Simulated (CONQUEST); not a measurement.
# Energy of Ta along an even scaling of the cell

System: Ta (Fm-3m, 2 atoms in the cell).
Method: Kohn-Sham DFT of a periodic cell, PBEsol, PseudoDojo NC PBEsol, no spin polarisation (CONQUEST 1.3).

The 7 runs differ only in the geometry, by an even scaling of the cell at fixed fractional positions. The structure derives from an entry of the Crystallography Open Database.

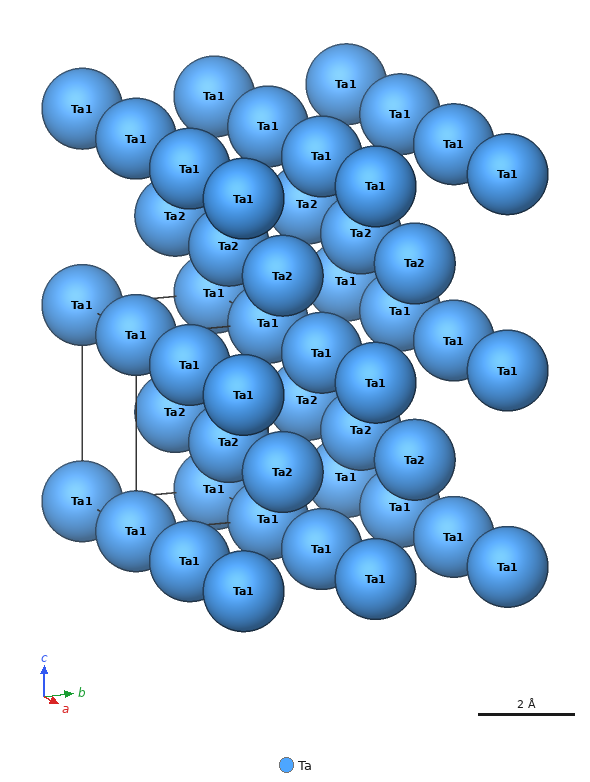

Figure 1. The structure of run 4 (spheres-only view of the cell of the calculation, repeated 3 × 2 × 2, seen slightly off an axis; atoms are numbered from 1 in the order of the input).

**Input of run 4**
```
IO.Title Ta
IO.Coordinates coords.dat
IO.FractionalAtomicCoords T
IO.Iprint 2
IO.Iprint_init 1
General.NumberOfSpecies 1
General.PseudopotentialType hamann
AtomMove.TypeOfRun static
AtomMove.FullStress T
Grid.PointsAlongX 32
Grid.PointsAlongY 32
Grid.PointsAlongZ 40
DM.SolutionMethod diagon
Diag.MPMesh T
Diag.GammaCentred T
Diag.MPMeshX 9
Diag.MPMeshY 9
Diag.MPMeshZ 6
Diag.kT 0.00183747
minE.SCTolerance 1e-6
SC.MaxIters 100
IO.AtomChargeOutput T
%block ChemicalSpeciesLabel
1 180.950 Ta
%endblock
```

Command:
```bash
OMP_NUM_THREADS=1 Conquest
```

Lattice vectors (Å) and fractional positions of run 4:
```
   2.983991    0.000000    0.000000
   0.000000    2.983991    0.000000
   0.000000    0.000000    4.220000
Ta  0.000000  0.000000  0.000000
Ta  0.500000  0.500000  0.500000
```

Run 5 has the same physical settings and fractional positions; its lattice vectors (Å) are:
```
   3.003753    0.000000    0.000000
   0.000000    3.003753    0.000000
   0.000000    0.000000    4.247948
```

**Results, with one run withheld**

```csv
run,volume per atom (Å³),"free energy per atom, from the lowest run given (meV)",pressure (GPa)
1,17.661,18.48,8.65
2,18.036,3.77,3.82
3,18.412,0.00,−0.44
4,18.788,6.08,−4.30
5,19.164,?,?
6,19.539,42.44,−11.59
7,19.915,72.91,−14.27
```

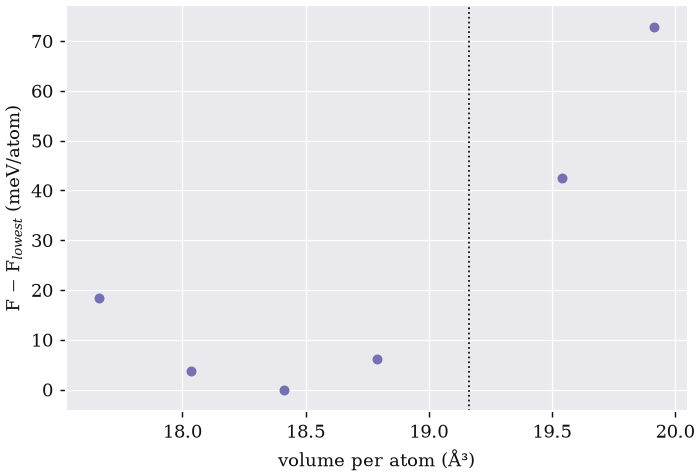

Figure 2. Free energy per atom of the runs given; the dotted line marks run 5.

Fit the runs given and predict run 5.

A cubic polynomial in V^(−2/3) (the Birch–Murnaghan form), fitted to the 6 runs given, misses them by at most 0.35 meV per atom. With x = V^(−2/3) − 0.14195 Å⁻², it reads F = 3.5417 − 4250.3 x + 1.2804e+06 x² − 3.344e+06 x³ (meV per atom). At run 5 it gives 20.24 meV per atom, and the run itself gives 20.08. The slope of the fit gives a pressure −dF/dV of −7.95 GPa there, and the run prints −7.71 GPa. The two needn't agree exactly: the fit is approximate, and the printed stress is taken on a finite basis. The fit has its minimum at 18.373 Å³ per atom, where V d²F/dV² gives 202 GPa: the bulk modulus at this level, since symmetry fixes the shape and the positions.

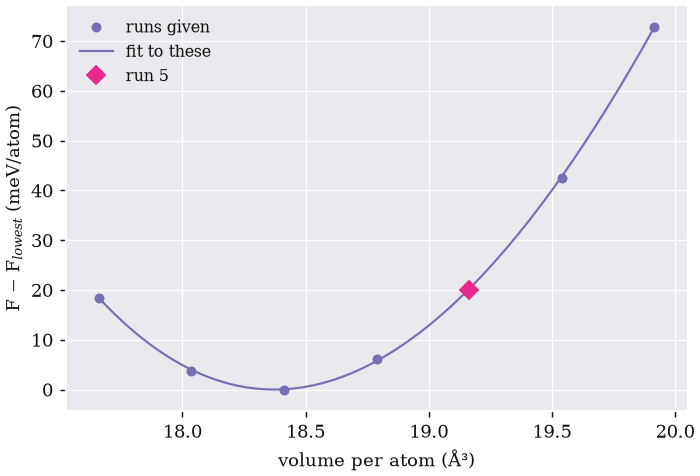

Figure 3. The fit and the withheld run.

**Some lines of the output (run 5)**
```
[...]
          DFT Total Energy                 :      -130.110207407295547 Ha
          Free Energy (E-TS)               :      -130.120892122498162 Ha
          DFT Total Energy                 :      -130.118899136475477 Ha
          Free Energy (E-TS)               :      -130.119974989475310 Ha
          DFT Total Energy                 :      -130.119307909351107 Ha
          Free Energy (E-TS)               :      -130.119953841408886 Ha
          DFT Total Energy                 :      -130.119309965914823 Ha
          Free Energy (E-TS)               :      -130.119953877206029 Ha
          DFT Total Energy                 :      -130.119309689990587 Ha
          Free Energy (E-TS)               :      -130.119954111423795 Ha
          DFT Total Energy                 :      -130.119310165165473 Ha
      | Free Energy as E-TS      =      -130.119954111423795 Ha
      |* DFT total energy        =      -130.119310165165473 Ha
    force: Average pressure:     -7.71347290 GPa
```

Notes: Spin–orbit coupling is left out, which matters for Ta. With a small basis of atomic orbitals these values can differ much from converged plane-wave results.

Time and hardware: 7 timed runs behind this (PBEsol equation of state) took 40 to 50 s of wall time each (median 43 s), on one thread of AMD EPYC 9R45 (Zen 5). The hosts were shared, so the times are rough.
